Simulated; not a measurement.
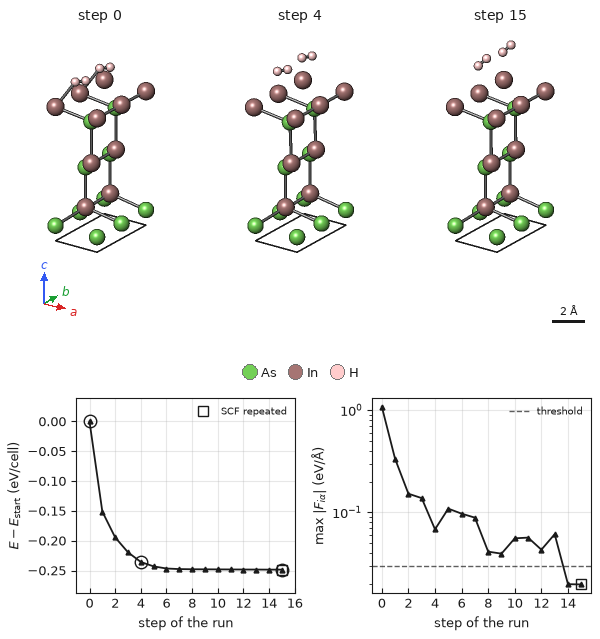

Frames of a constrained relaxation of a slab of composition In$_{3}$As$_{3}$H$_{2}$ (cut from the F-43m phase), marked on the history of the run. The picture is a ball-and-stick view of the 1 × 2 repeat of the cell, outlined in the plane, without the vacuum, seen slightly off an axis.

Case: H2 put at a hollow As-As-As site. The slab is the (1 1 1) face of InAs with H2 on it. 3 atoms are held fixed.

Method: DFT PBEsol, scalar-relativistic, plane waves, PAW.

Input
```yaml
crystal:
  lattice:
    - [4.304488435, 0.0, 0.0]
    - [-2.1522442175, 3.727796335, 0.0]
    - [0.0, 0.0, 26.9078502021]
  atoms:
    - { symbol: As, position: [0.0, 0.0, 0.3158929434] }
    - { symbol: In, position: [0.3333333333, 0.6666666667, 0.3485469836] }
    - { symbol: As, position: [0.3333333333, 0.6666666667, 0.4465091042] }
    - { symbol: In, position: [0.6666666667, 0.3333333333, 0.4769106334] }
    - { symbol: As, position: [0.6666666667, 0.3333333333, 0.579500937] }
    - { symbol: In, position: [0.0, 0.0, 0.6075494788] }
    - { symbol: H, position: [0.3333333333, 0.6666666667, 0.6588356273] }
    - { symbol: H, position: [0.1994748573, 0.4696610271, 0.6588356273] }
basis:
  ecutwfc: 420
kpoints:
  mp_grid: { grid: [9, 9, 1] }
hamiltonian:
  xc: pbesol
scf:
  occupations: { method: gaussian, width: 0.1 }
output:
  forces: true
  eigenvalues: true
  write_density: true
  write_potential: true
  elf: true
  volumetric_format: npy
relax:
  adjacent_minimum: "off"
  f_tol: 0.03
  max_steps: 70
  constraints: [{ sites: [0, 1, 2] }]
efield:
  axis: 3
  dipole_correction: true
  ramp_width: 0.04
```

Command:
```bash
dft run input.yaml --threads 4 --pin off --max-ram 10240MiB --backend cpu --events-out ev --progress --plain --runs-dir out
```

Q: What happens along the run?

A: The largest move is that of H7, 1.48 Å along the normal (+c). By element the largest moves are H 1.48 Å, In 0.06 Å, As 0.05 Å. The cell doesn't change. Some distances before and after: In6–H8 2.234 → 3.114 Å, H7–H8 0.750 → 0.764 Å, In4–As5 2.760 → 2.750 Å, As5–In6 2.597 → 2.603 Å. The energy falls by 0.248 eV per cell of the calculation in 14 accepted moves (15 points after the start). The largest force component left free by the constraints goes from 1.1 to 0.02 eV/Å. 1 step only repeated the SCF at the same geometry. Cost: 7.7 min on 4 threads of Arm Neoverse V2, on a shared host, peak memory 1.4 GiB. From step 0 to 4: H7 moves most (0.75 Å), energy −0.236 eV per cell of the calculation. From step 4 to 15: H7 moves most (0.75 Å), energy −12.8 meV per cell of the calculation.

Limits of the set-up: the periodic images lie only 4.3 Å apart, so the values are limited by the cell's size.
